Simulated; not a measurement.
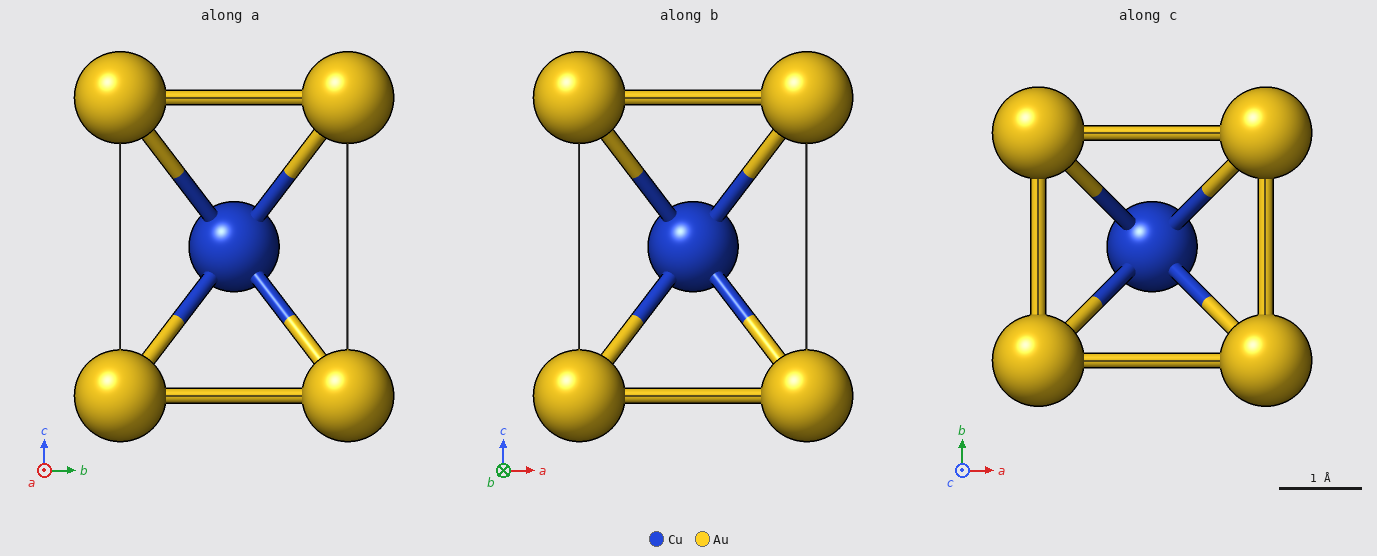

View along the a axis, along the b axis and along the c axis, drawn as a ball-and-stick model. Lines trace the edges of the conventional unit cell.

Cell constants: a = 2.80 Å, b = 2.80 Å, c = 3.67 Å, α = 90.00°, β = 90.00°, γ = 90.00°.

The composition is CuAu.

Q: Which of the 230 space groups is it?

A: P4/mmm (No. 123), with Cu on 1d and Au on 1a.

Q: Structure type?

A: CuAu (L1₀) type.

Q: In how many dimensions do the bonds extend?

A: The bonds build a three-dimensional framework.

The model was built from a structure as deposited in the Crystallography Open Database. Earlier steps of the study may have refined or changed the cell and positions. It was the input of a calculation with the program.

At this level of theory the cell isn't at rest (compressed, at 7 GPa), so its distances can differ from those at equilibrium, the more so the softer the solid.

A run of the PBE single point behind this (2 atoms in its input) took 2.5 s on one thread of Arm Neoverse N1, with a peak memory of 0.3 GiB. The host was shared, and the program was a development build.
